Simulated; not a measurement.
## Energy of AlCu along a strain of the cell

System: AlCu (Cmmm, 2 atoms in the cell).
Method: DFT PBEsol, scalar-relativistic, plane waves, PAW, no spin polarisation.

The 5 runs differ only in the geometry, by a strain of the cell at fixed fractional positions. Against run 3, the strain is εxx = −0.02 η, εxy = η and εyy = −0.02 η. The structure derives from a Materials Project entry.

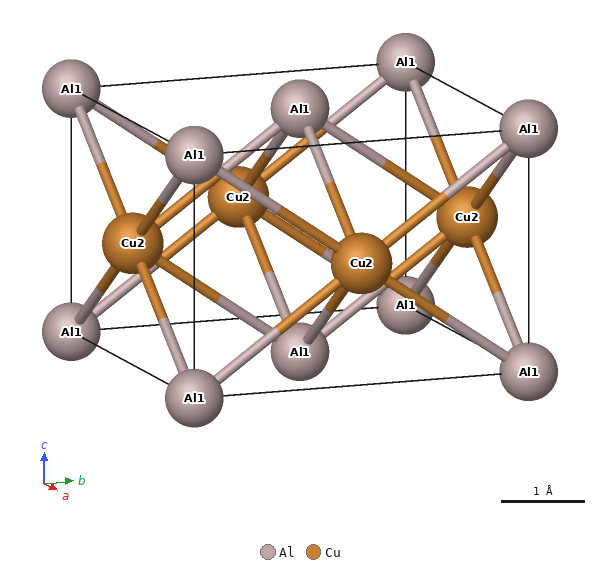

Figure 1. The structure of run 3 (ball-and-stick view of the cell 2 times as large as that of the calculation, set on its symmetry axes, seen slightly off an axis; atoms are numbered from 1 in the order of the input). An atom can appear more than once, as a periodic image.

## Input of run 3
```yaml
crystal:
  lattice:
    - [2.997509, 0.0562032938, 0.0]
    - [0.0562032938, 2.997509, 0.0]
    - [0.0, 0.0, 2.997509]
  atoms:
    - { symbol: Al, position: [0.0, 0.0, 0.0] }
    - { symbol: Cu, position: [0.5, 0.5, 0.5] }
basis:
  ecutwfc: 420
kpoints:
  mp_grid: { grid: [16, 16, 16] }
hamiltonian:
  xc: pbesol
scf:
  occupations: { method: gaussian, width: 0.15 }
output:
  forces: true
  stress: true
  eigenvalues: true
```

Command:
```bash
dft run input.yaml --threads 1 --pin off --max-ram 2560MiB --backend cpu --events-out ev --progress --plain --runs-dir out
```

Lattice vectors (Å) and fractional positions of run 3:
```
   2.997509    0.056203    0.000000
   0.056203    2.997509    0.000000
   0.000000    0.000000    2.997509
Al  0.000000  0.000000  0.000000
Cu  0.500000  0.500000  0.500000
```

Run 2 differs from it as follows:
```diff
-    - [2.997509, 0.0562032938, 0.0]
-    - [0.0562032938, 2.997509, 0.0]
+    - [2.997509, 0.0224813175, 0.0]
+    - [0.0224813175, 2.997509, 0.0]
```

## Results, with one run withheld

| run | strain parameter η (%) | free energy per atom, from the lowest run given (meV) | pressure (GPa) |
| --- | --- | --- | --- |
| 1 | −1.5005 | 0.00 | −4.84 |
| 2 | −1.1254 | ? | ? |
| 3 | 0.0000 | 1.69 | −4.62 |
| 4 | 0.3751 | 2.59 | −4.52 |
| 5 | 0.7503 | 3.74 | −4.40 |

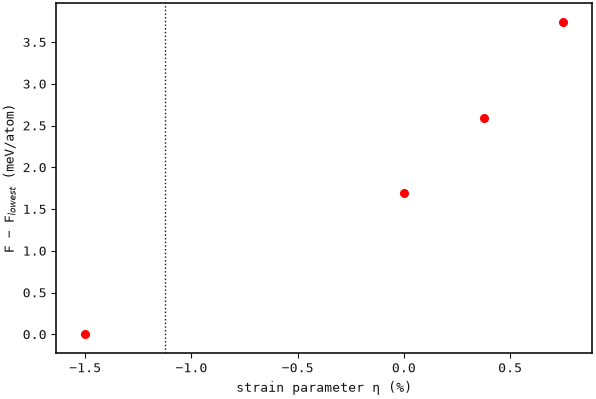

Figure 2. Free energy per atom of the runs given; the dotted line marks run 2.

Estimate the energy of run 2 from the others.

A quadratic polynomial in the coordinate, fitted to the 4 runs given, misses them by at most 0.02 meV per atom. With x = η + 0.0938, it reads F = 1.4804 + 2.0627 x + 0.71851 x² (meV per atom). At run 2 it gives 0.12 meV per atom, and the run itself gives 0.18. The fit has no minimum inside this range.

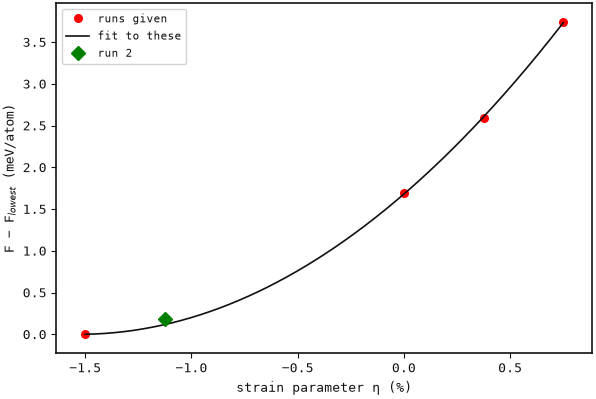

Figure 3. The fit and the withheld run.

## Output, shortened to warnings, some set-up lines, iterations and results (run 2)
```
Basis set: ecut = 420 eV, 511 PW (Γ), exchange–correlation on 48×48×48 points (8 copies of the dense FFT grid, shifted against one another)
Symmetry: 8 space group operations
k-points: 657 of 4096
Initial density: superposition of atomic densities (neutral atoms: chi_scale 0, normalization atom), corrected by the library's trained network
[...]
SCF iter   1: F=—  HF=-7113.630837 eV  |F-HF|=—  |Δ(HF+E_count)|=         —  Δρ=1.60e-2  dr2=3.46e-2  ethr=1.77e-3  ⟨swp⟩=4.1  Hψ=43892  notcnv=0
SCF iter   2: F=—  HF=-7113.624180 eV  |F-HF|=—  |Δ(HF+E_count)|=   6.66e-3  Δρ=2.69e-3  dr2=1.05e-3  ethr=1.57e-4  ⟨swp⟩=2.7  Hψ=19949  notcnv=0  defer=1
SCF iter   3: F=—  HF=-7113.623762 eV  |F-HF|=—  |Δ(HF+E_count)|=   4.18e-4  Δρ=1.33e-3  dr2=2.42e-4  ethr=4.78e-6  ⟨swp⟩=1.1  Hψ=9945  notcnv=0  defer=1
SCF iter   4: F=—  HF=-7113.623676 eV  |F-HF|=—  |Δ(HF+E_count)|=   8.67e-5  Δρ=6.69e-5  dr2=4.98e-7  ethr=1.10e-6  ⟨swp⟩=2.0  Hψ=14092  notcnv=0  defer=1
SCF iter   5: F=—  HF=-7113.623657 eV  |F-HF|=—  |Δ(HF+E_count)|=   1.81e-5  Δρ=1.08e-5  dr2=1.18e-8  ethr=2.26e-9  ⟨swp⟩=2.4  Hψ=16426  notcnv=0  defer=1
SCF iter   6: F=-7113.623657 eV  HF=-7113.623657 eV  |F-HF|=1.64e-10  |Δ(HF+E_count)|=   1.56e-8  Δρ=1.80e-6  dr2=2.37e-10  ethr=5.36e-11  ⟨swp⟩=1.9  Hψ=32256  notcnv=0
SCF 1 converged in 6 iterations: F = -7113.623657 eV  dr2 = 2.37e-10
SCF converged after 6 iterations
Free energy (F): -7113.623657 eV
Harris-Foulkes:  -7113.623657 eV  (|F-HF|=1.64e-10)
Internal energy: -7113.617104 eV  (E = F + TS)
E sigma→0 (E₀):  -7113.620381 eV
Entropy (-TS):   -0.006553 eV (-3.277 meV/atom)
Fermi energy:    12.953835 eV
--- Per-component energies (eV) ---
  E_band       = -432.918558
  E_kinetic    = 323.935001
  E_local      = -5213.887660  (includes V_loc(G=0)·N_el)
  E_nonlocal   = 398.990549
  E_hartree    = 2326.703052
  E_xc         = -129.227812
  E_vxc        = -145.637282  (∫ρ·V_xc dr)
  E_paw        = -2079.166052  (= ΣΔE_a)
  E_vpaw       = -449.726789  (= ΣTr[D̂ρ^β])
  E_aug_tail   = 0.000271  (compensation charges beyond the density's cutoff)
  E_ewald      = -2741.189795
  E_core_change = 0.225341  (= ΣΔE_core)
  E_smearing   = -0.006553  (= −TS)
  E_closure    = 0.000000  (closes the sum)
  Σ components = -7113.623657   (vs F -7113.623657, Δ=0.00e0)
--- Forces (eV/Å), atoms counted from 1 ---
  atom   1  Al     0.00000000     0.00000000     0.00000000
  atom   2  Cu     0.00000000     0.00000000     0.00000000
  max |Σ_I F_I| component: 2.54e-29 eV/Å
--- Stress (GPa, compression-positive) ---
       -4.796665      -0.439034       0.000000
       -0.439034      -4.796665       0.000000
        0.000000       0.000000      -4.843727
  P = ⅓ Tr σ = -4.8124 GPa (-48.124 kbar)
```

Run times: 5 timed runs behind this (PBEsol single point; inputs of 2 atoms) took 26 to 30 s of wall time each (median 28 s), on one thread of Intel Xeon at 2.5 GHz (Skylake/Cascade Lake). The hosts were shared, so the times are rough. The program was a development build.
